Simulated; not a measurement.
# Run report: Si, geometry relaxation (part 1 of 2)

The run: geometry relaxation of Si (slab, 8 atoms in the cell). Method and program: DFT PBEsol, scalar-relativistic, plane waves, PAW, no spin polarisation.

The structure derives from an entry of the Crystallography Open Database. The input holds or restrains some coordinates. It belongs to a series of runs on one base structure; here: clean slab, lower half held.

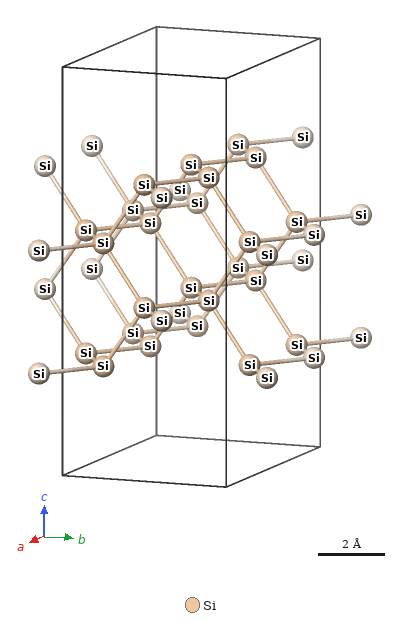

The input geometry (ball-and-stick view of the 2 × 1 repeat of the cell, with the vacuum cut short, seen slightly off an axis; neighbours outside the cell are drawn fainter). An atom can appear more than once, as a periodic image.

Input file:
```yaml
crystal:
  lattice:
    - [3.8417168286, 0.0, 0.0]
    - [0.0, 5.4330080418, 0.0]
    - [0.0, 0.0, 22.7625752429]
  atoms:
    - { symbol: Si, position: [0.5, 0.0, 0.3734199628] }
    - { symbol: Si, position: [0.0, 0.25, 0.3734199628] }
    - { symbol: Si, position: [0.0, 0.5, 0.4578066543] }
    - { symbol: Si, position: [0.5, 0.75, 0.4578066543] }
    - { symbol: Si, position: [0.5, 0.0, 0.5421933457] }
    - { symbol: Si, position: [0.0, 0.25, 0.5421933457] }
    - { symbol: Si, position: [0.0, 0.5, 0.6265800372] }
    - { symbol: Si, position: [0.5, 0.75, 0.6265800372] }
basis:
  ecutwfc: 420
kpoints:
  mp_grid: { grid: [8, 6, 1] }
hamiltonian:
  xc: pbesol
scf:
  occupations: { method: gaussian, width: 0.05 }
output:
  forces: true
  eigenvalues: true
  write_density: true
  write_potential: true
  elf: true
  volumetric_format: npy
relax:
  adjacent_minimum: "off"
  f_tol: 0.03
  max_steps: 70
  constraints: [{ sites: [0, 1, 2, 3] }]
efield:
  axis: 3
  dipole_correction: true
  ramp_width: 0.04
```

Launch command:
```bash
dft run input.yaml --threads 2 --pin off --max-ram 5120MiB --backend cpu --events-out ev --progress --plain --runs-dir out
```

What the program printed:
```
Engine: dft, x86_64-unknown-linux-gnu
Pseudopotentials: kind: paw
Pseudopotential: Si, paw, valence charge 4, recommended cutoff 420 eV (normal), Si.paw
Functional definition: PBEsol
  exchange = pbesol_x
  correlation = pbesol_c
Crystal: 8 atoms, lattice volume = 475.102 Å³
Basis set: ecut = 420 eV, 9271 PW (Γ), exchange–correlation on 54×80×320 points (8 copies of the dense FFT grid, shifted against one another)
Bands: 24, of which v1, the nominal top of the filled ones, is band 16 counted from 1 (15 counted from 0)
Symmetry: 4 space group operations
k-points: 20 of 48
Non-local potential: Si, projectors of the file, l = 0: 2, l = 1: 2, l = 2: 2
PAW form: soft (Blöchl's): semilocal exchange-correlation on the pseudo side does not see the compensation charge
PAW frozen core: Si, regenerated for the run's functional, and the local potential with it (the file was generated under x = pbe(κ = 0.804, μ = 0.2195149727645171), c = pbe(β = 0.06672455060314922))
PAW one-centre angular grid: Si, 110 points (default); XC on 64 Gauss nodes
Initial density: superposition of atomic densities (neutral atoms: chi_scale 0, normalization atom), corrected by the library's trained network
Initial wavefunctions: pseudopotential atomic-orbital guess
Functional: x = pbesol(κ = 0.804, μ = 0.12345679012345678), c = pbesol(β = 0.046)
SCF iter   1: F=—  HF=-4967.118459 eV  |F-HF|=—  |Δ(HF+E_count)|=         —  Δρ=2.32e-3  dr2=4.62e-2  ethr=1.77e-3  p=-0.000 e·Å  D=-4.67e-17 V/Å  ΔV_dip=0.00 eV  dr2_dipole=2.66e-7  V_vac-E_F(+/−)=4.84/4.84 eV  ⟨swp⟩=9.8  Hψ=3488  notcnv=0  defer=11
efield: sawtooth ramp at fractional position 0.9800 (placed from the atoms, in the widest stretch of the axis that holds none; the zero of the levels goes with the place), width 0.0400; the density the first Hamiltonian is built on has a dipole p = -0.000 e·Å; the dipole correction subtracts the counter field D = -4.67e-17 V/Å, which shifts the + side's vacuum level by +0.00 eV against the − side's; the planar-averaged density in the ramp window peaks in size at 2.0e-6 e/Å³
preconditioner: auto → LDOS  [metal: Δε(μ)=0.006 eV  Ē_g=7.088 eV  σ=0.050 eV  W_gap=0.07  n_scr=40 (ndim 8)  ℏωp=9.6 eV  f_vac=0.552  D(μ)=6.98/eV (n_scr^D=28)  β→1.0]
SCF iter   2: F=—  HF=-4967.111772 eV  |F-HF|=—  |Δ(HF+E_count)|=   6.69e-3  Δρ=9.30e-4  dr2=7.17e-3  ethr=1.44e-4  p=-0.000 e·Å  D=-3.93e-6 V/Å  ΔV_dip=0.00 eV  dr2_dipole=1.87e-7  V_vac-E_F(+/−)=4.86/4.86 eV  ⟨swp⟩=2.4  Hψ=1014  notcnv=0  defer=44
SCF iter   3: F=—  HF=-4967.112235 eV  |F-HF|=—  |Δ(HF+E_count)|=   4.62e-4  Δρ=4.43e-4  dr2=2.39e-3  ethr=2.24e-5  p=-0.000 e·Å  D=-2.01e-7 V/Å  ΔV_dip=0.00 eV  dr2_dipole=1.03e-9  V_vac-E_F(+/−)=4.86/4.86 eV  ⟨swp⟩=2.1  Hψ=748  notcnv=0  defer=44
SCF iter   4: F=—  HF=-4967.111880 eV  |F-HF|=—  |Δ(HF+E_count)|=   3.54e-4  Δρ=1.41e-4  dr2=2.72e-4  ethr=7.48e-6  p=0.000 e·Å  D=7.64e-7 V/Å  ΔV_dip=-0.00 eV  dr2_dipole=1.20e-9  V_vac-E_F(+/−)=4.86/4.86 eV  ⟨swp⟩=2.5  Hψ=790  notcnv=0  defer=44
SCF iter   5: F=—  HF=-4967.111876 eV  |F-HF|=—  |Δ(HF+E_count)|=   4.28e-6  Δρ=5.71e-5  dr2=3.31e-5  ethr=8.49e-7  p=0.000 e·Å  D=4.34e-7 V/Å  ΔV_dip=-0.00 eV  dr2_dipole=2.85e-10  V_vac-E_F(+/−)=4.86/4.86 eV  ⟨swp⟩=2.4  Hψ=750  notcnv=0  defer=44
SCF iter   6: F=-4967.111878 eV  HF=-4967.111880 eV  |F-HF|=2.75e-6  |Δ(HF+E_count)|=   4.49e-6  Δρ=2.00e-5  dr2=6.13e-6  ethr=7.03e-8  p=0.000 e·Å  D=2.36e-7 V/Å  ΔV_dip=-0.00 eV  dr2_dipole=1.65e-10  V_vac-E_F(+/−)=4.86/4.86 eV  ⟨swp⟩=21.2  Hψ=5623  notcnv=0
SCF 1 converged in 6 iterations: F = -4967.111878 eV  dr2 = 6.13e-6
  Residual-converged pass: ⟨swp⟩=1.0  Hψ=560  notcnv=0  max |occ|·‖R‖ = 7.1e-9 eV (tolerance 1.0e-8 eV)  dr2=6.13e-6  dr2_onsite=4.46e-8  max |Δocc| = 6.6e-10
  greatest PAW one-centre occupation: 0.666 electrons in one spin orbital (limit 2), on the Si atom at site 7 (counted from 0), in its partial waves of l = 0
relax step   1: F+E_penalty+E_count = -4967.11187773 eV  Δ(F+E_penalty+E_count) = +0.000e0 eV  max|allowed force component| = 4.238e-1 eV/Å  Δτ_max = 0.0000 Å  (6 SCF iters, dr2 threshold 2.25e-5 eV, accepted)
Initial density: handed on by an earlier stage of this run
Initial wavefunctions: those handed on with the density
iter 1 solved again at ethr=6.24e-5 eV; its pass at ethr=3.10e-3 eV (dr2=2.00e-2 eV) is discarded
SCF iter   1: F=—  HF=-4967.153099 eV  |F-HF|=—  |Δ(HF+E_count)|=         —  Δρ=1.22e-3  dr2=1.96e-2  ethr=6.24e-5  p=0.000 e·Å  D=2.28e-7 V/Å  ΔV_dip=-0.00 eV  dr2_dipole=4.85e-3  V_vac-E_F(+/−)=4.85/4.85 eV  ⟨swp⟩=3.0  Hψ=1854  notcnv=0  defer=43
efield: sawtooth ramp at fractional position 0.9800 (handed on by an earlier solve), width 0.0400; the density the first Hamiltonian is built on has a dipole p = 0.000 e·Å; the dipole correction subtracts the counter field D = 2.28e-7 V/Å, which shifts the + side's vacuum level by -0.00 eV against the − side's; the planar-averaged density in the ramp window peaks in size at 1.7e-7 e/Å³
preconditioner: auto → LDOS  [metal: Δε(μ)=0.042 eV  Ē_g=7.130 eV  σ=0.050 eV  W_gap=0.41  n_scr=40 (ndim 8)  ℏωp=9.6 eV  f_vac=0.556  D(μ)=5.12/eV (n_scr^D=20)  β→1.0]
SCF iter   2: F=—  HF=-4967.151263 eV  |F-HF|=—  |Δ(HF+E_count)|=   1.84e-3  Δρ=8.66e-4  dr2=9.13e-3  ethr=6.13e-5  p=0.009 e·Å  D=3.39e-3 V/Å  ΔV_dip=-0.08 eV  dr2_dipole=1.12e-3  V_vac-E_F(+/−)=4.79/4.86 eV  ⟨swp⟩=2.4  Hψ=794  notcnv=0  defer=43
SCF iter   3: F=—  HF=-4967.149408 eV  |F-HF|=—  |Δ(HF+E_count)|=   1.86e-3  Δρ=1.17e-4  dr2=1.76e-4  ethr=2.85e-5  p=0.005 e·Å  D=2.08e-3 V/Å  ΔV_dip=-0.05 eV  dr2_dipole=1.10e-5  V_vac-E_F(+/−)=4.81/4.86 eV  ⟨swp⟩=2.2  Hψ=692  notcnv=0  defer=43
SCF iter   4: F=—  HF=-4967.149387 eV  |F-HF|=—  |Δ(HF+E_count)|=   2.05e-5  Δρ=3.66e-5  dr2=1.92e-5  ethr=5.50e-7  p=0.006 e·Å  D=2.38e-3 V/Å  ΔV_dip=-0.05 eV  dr2_dipole=1.05e-6  V_vac-E_F(+/−)=4.81/4.86 eV  ⟨swp⟩=2.0  Hψ=771  notcnv=0  defer=43
SCF iter   5: F=-4967.149389 eV  HF=-4967.149389 eV  |F-HF|=4.21e-7  |Δ(HF+E_count)|=   2.02e-6  Δρ=1.54e-5  dr2=2.91e-6  ethr=3.51e-8  p=0.007 e·Å  D=2.54e-3 V/Å  ΔV_dip=-0.06 eV  dr2_dipole=1.19e-7  V_vac-E_F(+/−)=4.81/4.86 eV  ⟨swp⟩=22.3  Hψ=5413  notcnv=0
SCF 2 converged in 5 iterations: F = -4967.149389 eV  dr2 = 2.91e-6
  Residual-converged pass: ⟨swp⟩=1.0  Hψ=560  notcnv=0  max |occ|·‖R‖ = 7.1e-9 eV (tolerance 1.0e-8 eV)  dr2=2.91e-6  dr2_onsite=6.90e-9  max |Δocc| = 2.8e-10
  greatest PAW one-centre occupation: 0.666 electrons in one spin orbital (limit 2), on the Si atom at site 1 (counted from 0), in its partial waves of l = 0
relax step   2: F+E_penalty+E_count = -4967.14938868 eV  Δ(F+E_penalty+E_count) = -3.751e-2 eV  max|allowed force component| = 1.882e-1 eV/Å  Δτ_max = 0.0530 Å  (5 SCF iters, dr2 threshold 1.12e-5 eV, accepted)
SCF iter   1: F=—  HF=-4967.181132 eV  |F-HF|=—  |Δ(HF+E_count)|=         —  Δρ=2.46e-3  dr2=6.27e-2  ethr=2.27e-3  p=0.007 e·Å  D=2.54e-3 V/Å  ΔV_dip=-0.06 eV  dr2_dipole=4.92e-3  V_vac-E_F(+/−)=4.80/4.86 eV  ⟨swp⟩=3.9  Hψ=1436  notcnv=0  defer=45
efield: sawtooth ramp at fractional position 0.9800 (handed on by an earlier solve), width 0.0400; the density the first Hamiltonian is built on has a dipole p = 0.007 e·Å; the dipole correction subtracts the counter field D = 2.54e-3 V/Å, which shifts the + side's vacuum level by -0.06 eV against the − side's; the planar-averaged density in the ramp window peaks in size at 1.2e-7 e/Å³
preconditioner: auto → LDOS  [metal: Δε(μ)=0.017 eV  Ē_g=7.196 eV  σ=0.050 eV  W_gap=0.18  n_scr=40 (ndim 8)  ℏωp=9.6 eV  f_vac=0.561  D(μ)=4.96/eV (n_scr^D=18)  β→1.0]
SCF iter   2: F=—  HF=-4967.172879 eV  |F-HF|=—  |Δ(HF+E_count)|=   8.25e-3  Δρ=1.52e-3  dr2=2.41e-2  ethr=1.96e-4  p=0.015 e·Å  D=5.82e-3 V/Å  ΔV_dip=-0.13 eV  dr2_dipole=2.97e-4  V_vac-E_F(+/−)=4.72/4.86 eV  ⟨swp⟩=3.3  Hψ=1145  notcnv=0  defer=44
SCF iter   3: F=—  HF=-4967.167208 eV  |F-HF|=—  |Δ(HF+E_count)|=   5.67e-3  Δρ=2.96e-4  dr2=2.45e-3  ethr=7.54e-5  p=0.012 e·Å  D=4.41e-3 V/Å  ΔV_dip=-0.10 eV  dr2_dipole=4.12e-4  V_vac-E_F(+/−)=4.76/4.86 eV  ⟨swp⟩=2.3  Hψ=790  notcnv=0  defer=44
SCF iter   4: F=—  HF=-4967.167018 eV  |F-HF|=—  |Δ(HF+E_count)|=   1.90e-4  Δρ=1.04e-4  dr2=3.18e-4  ethr=7.66e-6  p=0.011 e·Å  D=4.35e-3 V/Å  ΔV_dip=-0.10 eV  dr2_dipole=2.86e-5  V_vac-E_F(+/−)=4.76/4.86 eV  ⟨swp⟩=2.3  Hψ=723  notcnv=0  defer=44
SCF iter   5: F=—  HF=-4967.166932 eV  |F-HF|=—  |Δ(HF+E_count)|=   8.60e-5  Δρ=4.15e-5  dr2=2.56e-5  ethr=9.93e-7  p=0.011 e·Å  D=4.37e-3 V/Å  ΔV_dip=-0.10 eV  dr2_dipole=2.57e-6  V_vac-E_F(+/−)=4.75/4.85 eV  ⟨swp⟩=2.5  Hψ=687  notcnv=0  defer=44
SCF iter   6: F=—  HF=-4967.166929 eV  |F-HF|=—  |Δ(HF+E_count)|=   2.99e-6  Δρ=1.21e-5  dr2=4.47e-6  ethr=8.01e-8  p=0.012 e·Å  D=4.40e-3 V/Å  ΔV_dip=-0.10 eV  dr2_dipole=3.40e-7  V_vac-E_F(+/−)=4.75/4.85 eV  ⟨swp⟩=2.3  Hψ=718  notcnv=0  defer=44
SCF iter   7: F=-4967.166929 eV  HF=-4967.166929 eV  |F-HF|=6.10e-7  |Δ(HF+E_count)|=   1.17e-7  Δρ=4.36e-6  dr2=6.86e-7  ethr=6.92e-9  p=0.012 e·Å  D=4.45e-3 V/Å  ΔV_dip=-0.10 eV  dr2_dipole=1.43e-7  V_vac-E_F(+/−)=4.75/4.85 eV  ⟨swp⟩=22.5  Hψ=4914  notcnv=0
SCF 3 converged in 7 iterations: F = -4967.166929 eV  dr2 = 6.86e-7
relax step   3: F+E_penalty+E_count = -4967.16692878 eV  Δ(F+E_penalty+E_count) = -1.754e-2 eV  max|allowed force component| = 6.992e-2 eV/Å  Δτ_max = 0.1015 Å  (7 SCF iters, dr2 threshold 2.21e-6 eV, accepted)
SCF iter   1: F=—  HF=-4967.168230 eV  |F-HF|=—  |Δ(HF+E_count)|=         —  Δρ=3.99e-4  dr2=1.68e-3  ethr=3.60e-5  p=0.012 e·Å  D=4.45e-3 V/Å  ΔV_dip=-0.10 eV  dr2_dipole=1.36e-7  V_vac-E_F(+/−)=4.75/4.85 eV  ⟨swp⟩=2.6  Hψ=1221  notcnv=0  defer=43
efield: sawtooth ramp at fractional position 0.9800 (handed on by an earlier solve), width 0.0400; the density the first Hamiltonian is built on has a dipole p = 0.012 e·Å; the dipole correction subtracts the counter field D = 4.45e-3 V/Å, which shifts the + side's vacuum level by -0.10 eV against the − side's; the planar-averaged density in the ramp window peaks in size at 9.2e-8 e/Å³
preconditioner: auto → LDOS  [metal: Δε(μ)=0.088 eV  Ē_g=7.172 eV  σ=0.050 eV  W_gap=0.50  n_scr=40 (ndim 8)  ℏωp=9.6 eV  f_vac=0.560  D(μ)=5.39/eV (n_scr^D=24)  β→1.0]
SCF iter   2: F=—  HF=-4967.168013 eV  |F-HF|=—  |Δ(HF+E_count)|=   2.16e-4  Δρ=2.48e-4  dr2=6.98e-4  ethr=5.27e-6  p=0.011 e·Å  D=4.12e-3 V/Å  ΔV_dip=-0.09 eV  dr2_dipole=4.77e-5  V_vac-E_F(+/−)=4.76/4.85 eV  ⟨swp⟩=2.5  Hψ=939  notcnv=0  defer=43
SCF iter   3: F=—  HF=-4967.167862 eV  |F-HF|=—  |Δ(HF+E_count)|=   1.51e-4  Δρ=4.87e-5  dr2=3.85e-5  ethr=2.18e-6  p=0.011 e·Å  D=4.35e-3 V/Å  ΔV_dip=-0.10 eV  dr2_dipole=4.17e-9  V_vac-E_F(+/−)=4.75/4.85 eV  ⟨swp⟩=2.1  Hψ=695  notcnv=0  defer=43
SCF iter   4: F=—  HF=-4967.167783 eV  |F-HF|=—  |Δ(HF+E_count)|=   7.97e-5  Δρ=1.34e-5  dr2=4.92e-6  ethr=1.20e-7  p=0.011 e·Å  D=4.33e-3 V/Å  ΔV_dip=-0.10 eV  dr2_dipole=4.08e-8  V_vac-E_F(+/−)=4.76/4.85 eV  ⟨swp⟩=2.1  Hψ=731  notcnv=0  defer=43
SCF iter   5: F=—  HF=-4967.167783 eV  |F-HF|=—  |Δ(HF+E_count)|=   1.36e-7  Δρ=5.11e-6  dr2=5.91e-7  ethr=1.54e-8  p=0.011 e·Å  D=4.32e-3 V/Å  ΔV_dip=-0.10 eV  dr2_dipole=7.28e-8  V_vac-E_F(+/−)=4.76/4.85 eV  ⟨swp⟩=2.5  Hψ=664  notcnv=0  defer=43
SCF iter   6: F=-4967.167783 eV  HF=-4967.167783 eV  |F-HF|=7.85e-9  |Δ(HF+E_count)|=   1.55e-7  Δρ=1.28e-6  dr2=4.65e-8  ethr=3.13e-10  p=0.011 e·Å  D=4.31e-3 V/Å  ΔV_dip=-0.10 eV  dr2_dipole=4.32e-10  V_vac-E_F(+/−)=4.76/4.85 eV  ⟨swp⟩=18.4  Hψ=4387  notcnv=0
SCF 4 converged in 6 iterations: F = -4967.167783 eV  dr2 = 4.65e-8
relax step   4: F+E_penalty+E_count = -4967.16778272 eV  Δ(F+E_penalty+E_count) = -8.539e-4 eV  max|allowed force component| = 1.298e-2 eV/Å  Δτ_max = 0.0137 Å  (6 SCF iters, accepted)
```

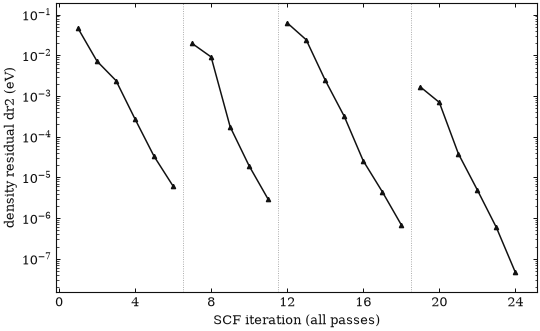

Convergence of the self-consistent field: density residual dr2 against the SCF iteration. The dotted lines part the SCF passes of the relaxation: geometry steps, rejected trials and re-solves on a re-selected basis. The passes take 6, 5, 7 and 6 iterations.

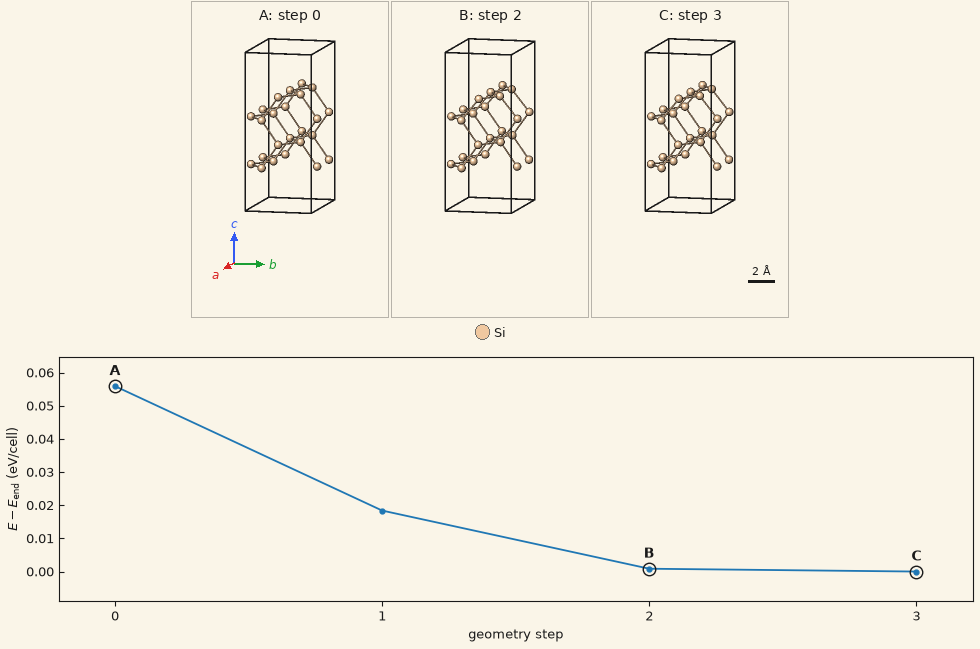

Frames of the restrained relaxation (ball-and-stick view of the 2 × 1 repeat of the cell, with the vacuum cut short, seen slightly off an axis) above the curves, on which the letters mark them (the first geometry is step 0 here and step 1 in the log).

Time and hardware: a run of the PBEsol relaxation behind this (8 atoms in its input) needed 48 s (wall time) on 2 threads of Arm Neoverse V1, with a peak memory of 0.65 GiB. The host was shared with other jobs. The program was a development build.
